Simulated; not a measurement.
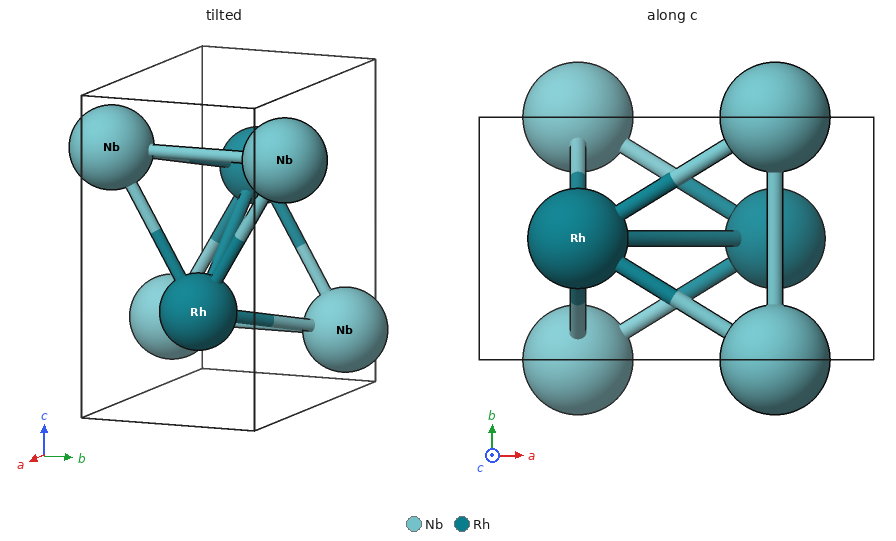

View slightly off an axis and along the c axis, drawn as a ball-and-stick model. One conventional unit cell is framed, with atoms on its boundary repeated. Cell: a = 4.57 Å, b = 2.81 Å, c = 4.89 Å, α = 90.00°, β = 90.00°, γ = 90.00°.

Starting structure: a structure as deposited in the Crystallography Open Database. Earlier steps of the study, as a rule a relaxation of our own, may have changed the cell and positions, so they can lie some per cent off the listed ones. It went into a calculation with the program.

Question: What structure is drawn here?

Answer: The stoichiometry is NbRh. The symmetry is that of Pmma (No. 51), on a primitive orthorhombic lattice. It has 4 atoms to the cell (2 Nb, 2 Rh). Around each Nb lie eight Rh and four Nb (about 2.7 to 2.9 Å to Rh, 2.8 to 3.0 Å to Nb). Rh is surrounded by eight Nb and four Rh (about 2.7 to 2.9 Å to Nb, 2.8 to 2.9 Å to Rh). The bonds build a three-dimensional framework.

Method used: DFT r2SCAN, scalar-relativistic, plane waves, PAW. It ran with an energy cutoff of 500 eV, a 10×14×10 sampling of the Brillouin zone, Gaussian smearing of 0.1 eV, no spin polarisation.

Question: How large a gap does the method give, if there is one?

Answer: No gap: in this calculation bands cross the Fermi level.

Question: What are the atomic charges by Bader's partition?

Answer: Nb +1.09 e; Rh -1.09 e.

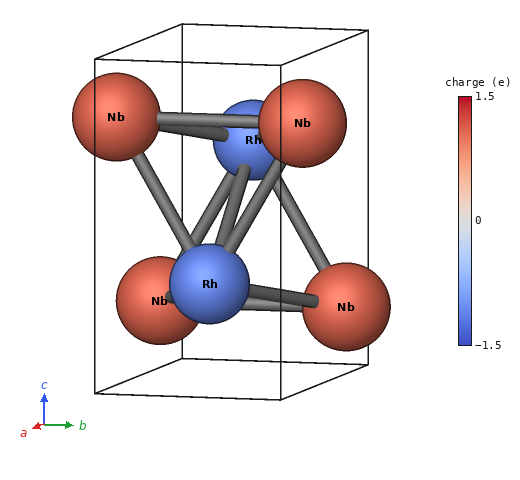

The atoms coloured by those charges. The run's cell of 4 atoms is drawn.

Question: Does the calculation find this structure at rest?

Answer: Yes. All forces vanish to within 0.01 eV/Å. The pressure is 0.0 GPa, close to zero.

Run time: a run of the r2SCAN single point behind this (4 atoms in its input) took 4.1 min (wall time) on one thread of Arm Neoverse V1, with a peak memory of 1.5 GiB. The command was `dft run input.yaml --threads 1 --pin off --max-ram 2560MiB --backend cpu --events-out ev --progress --plain --runs-dir out`. The host was shared, so the time is rough. The program was a development build.
